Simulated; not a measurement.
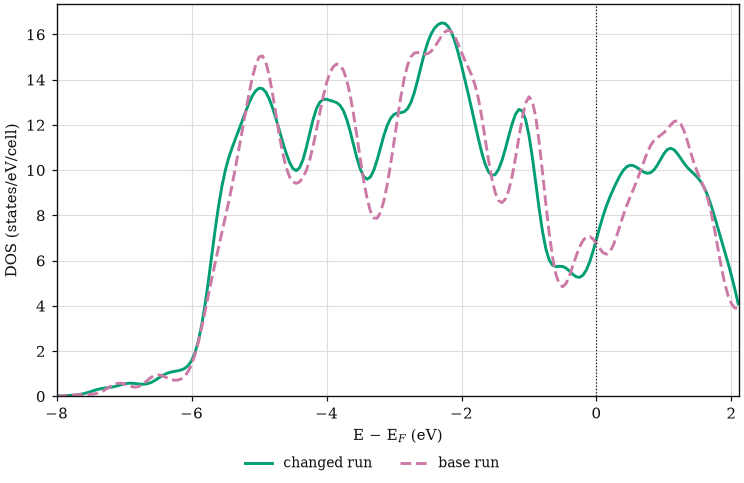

Densities of states of two runs on MoRh3, space group P6_3/mmc (No. 194), 8 atoms in the cell, each from its own Fermi level, built from the levels of each run's k mesh with Gaussians 0.4 eV wide, which blur the band edges.

Input of the base run:

```
crystal:
  lattice:
    - [2.772706, 4.802464, 0.0]
    - [-2.772706, 4.802464, 0.0]
    - [0.0, 0.0, 4.421288]
  atoms:
    - { symbol: Mo, position: [0.3333, 0.3334, 0.25] }
    - { symbol: Mo, position: [0.6666, 0.6667, 0.75] }
    - { symbol: Rh, position: [0.833, 0.833, 0.25] }
    - { symbol: Rh, position: [0.167, 0.666, 0.75] }
    - { symbol: Rh, position: [0.334, 0.833, 0.25] }
    - { symbol: Rh, position: [0.167, 0.167, 0.75] }
    - { symbol: Rh, position: [0.833, 0.334, 0.25] }
    - { symbol: Rh, position: [0.666, 0.167, 0.75] }
  symmetry: { tolerance: 0.0003 }
kpoints:
  mp_grid: { grid: [4, 4, 4], shift: [0, 0, 0] }
magnetization:
  spin_polarized: false
scf:
  occupations: { method: fermi_dirac }
hamiltonian:
  pseudopotentials: { kind: paw }
  xc: pbe
basis:
  ecutwfc: 420
output:
  forces: true
  stress: true
  eigenvalues: true
```

Run as:
```bash
dft run input.yaml --threads 1 --pin off --max-ram 2560MiB --backend cpu --events-out ev --progress --plain --runs-dir out
```

The second run changes hamiltonian.dispersion from the default to d4, crystal.symmetry from { tolerance: 0.0003 } to { detect: false } and kpoints.mp_grid.grid from [4, 4, 4] to [5, 5, 5].

> What do the changes do to the electronic structure?

Both runs have no gap on their mesh. The finer mesh has more levels, so its curve is smoother.

Of two timed runs behind this (inputs of 8 atoms), the shorter took 4.8 s of wall time and the longer 43 s, on one thread of Intel Xeon Platinum 8259CL (Skylake/Cascade Lake). The hosts were shared with other jobs. The program was a development build.
